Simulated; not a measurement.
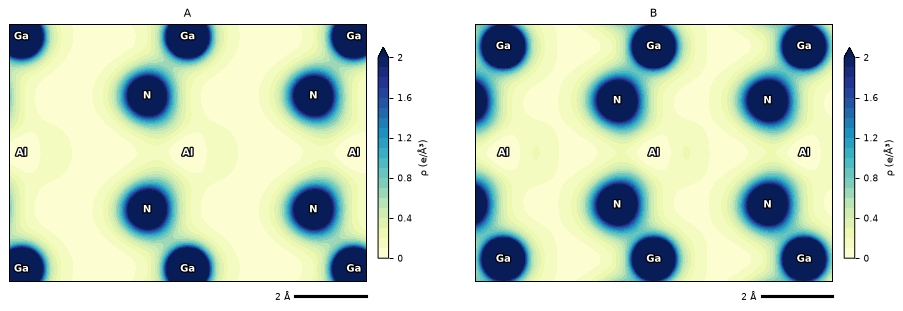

AlGa₃N₄. The valence charge density (pseudo) of two cells that differ in size and shape, on the (011) plane of each (indices in the axes of the calculation cell), at one length scale and on one colour scale: A has 12.6 Å³ an atom and B 9.6.

A structure from a database of computed crystals, not necessarily the ambient phase.

Level of theory: DFT PBEsol, scalar-relativistic, plane waves, PAW.

Core electrons are frozen (PAW), and the valence fields are smoothed inside the atomic spheres.

The larger cell:

```yaml
crystal:
  lattice:
    - [4.69101, 0.00000, 0.00000]
    - [0.00000, 4.69101, 0.00000]
    - [0.00000, 0.00000, 4.57932]
  atoms:
    - { symbol: Al, position: [0.00000, 0.00000, 0.00000] }
    - { symbol: Ga, position: [0.50000, 0.50000, 0.00000] }
    - { symbol: Ga, position: [0.50000, 0.00000, 0.50000] }
    - { symbol: Ga, position: [0.00000, 0.50000, 0.50000] }
    - { symbol: N, position: [0.75503, 0.75503, 0.24497] }
    - { symbol: N, position: [0.75503, 0.24497, 0.75503] }
    - { symbol: N, position: [0.24497, 0.75503, 0.75503] }
    - { symbol: N, position: [0.24497, 0.24497, 0.24497] }
```

The smaller cell: a = 4.244 Å, b = 4.244 Å, c = 4.244 Å, α = 90.00°, β = 90.00°, γ = 90.00°.

What does the compression do to the bonding and the properties?

From the larger cell to the smaller, the shortest Ga–N contact goes from 2.03 to 1.85 Å, and the density at its midpoint from 0.64 to 0.9 e/Å³; Al–N goes from 1.97 to 1.80 Å, and the density at its midpoint from 0.6 to 0.81 e/Å³; the pressure goes from −18 to 41 GPa; the Kohn–Sham gap goes from 1.4 eV to 3.4 eV.

Of two timed runs behind this (PBEsol single point; inputs of 8 atoms), the shorter needed 3.8 s of wall time and the longer 7.3 s, on 2 threads of AMD EPYC 7R43 (Zen 3). Launch command: `dft run input.yaml --threads 2 --pin off --max-ram 5120MiB --backend cpu --events-out ev --progress --plain --runs-dir out`. The hosts were shared, so the times are rough. The program was a development build.
